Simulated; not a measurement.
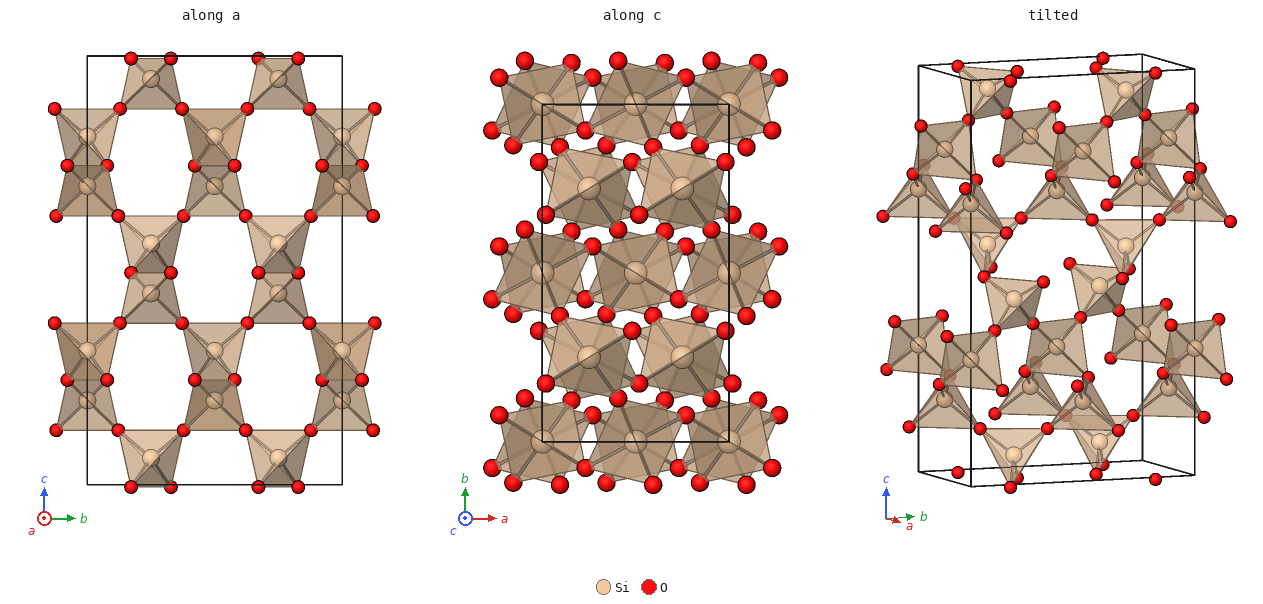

Drawn in the polyhedral manner and seen along the a axis, along the c axis and slightly off an axis. The edges of the conventional unit cell are marked. A few atoms beyond the faces are included. Cell: a = 5.146 Å, b = 9.309 Å, c = 15.658 Å, α = 90.00°, β = 90.00°, γ = 90.00°.

Its composition is SiO₂. The atoms follow space group Fdd2 (No. 43); the Bravais lattice is face-centred orthorhombic. It has 48 atoms to the cell (16 Si, 32 O). The polyhedra are SiO4 tetrahedra; they share corners. Si is coordinated by four O in a distorted tetrahedral arrangement at about 1.6 to 1.9 Å. O bonds to two Si at about 1.6 to 1.9 Å. The bonds build a three-dimensional framework.

The starting point was a structure listed in the Materials Project. The cell was then strained or its atoms displaced on purpose. A calculation with the program used it as input.

At this level of theory the cell isn't at rest (stretched, at -19 GPa and force components up to 5.1 eV/Å), so its distances can differ from those at equilibrium, the more so the softer the solid.

Timing: the r2SCAN single point behind this (12 atoms in its input) took 25 s (wall time) on 2 threads of Intel Xeon 6975P-C (Granite Rapids), with a peak memory of 1.3 GiB. Command: `dft run input.yaml --threads 2 --pin off --max-ram 3584MiB --backend cpu --events-out ev --progress --plain --runs-dir out`. The host was shared, and the program was a development build.
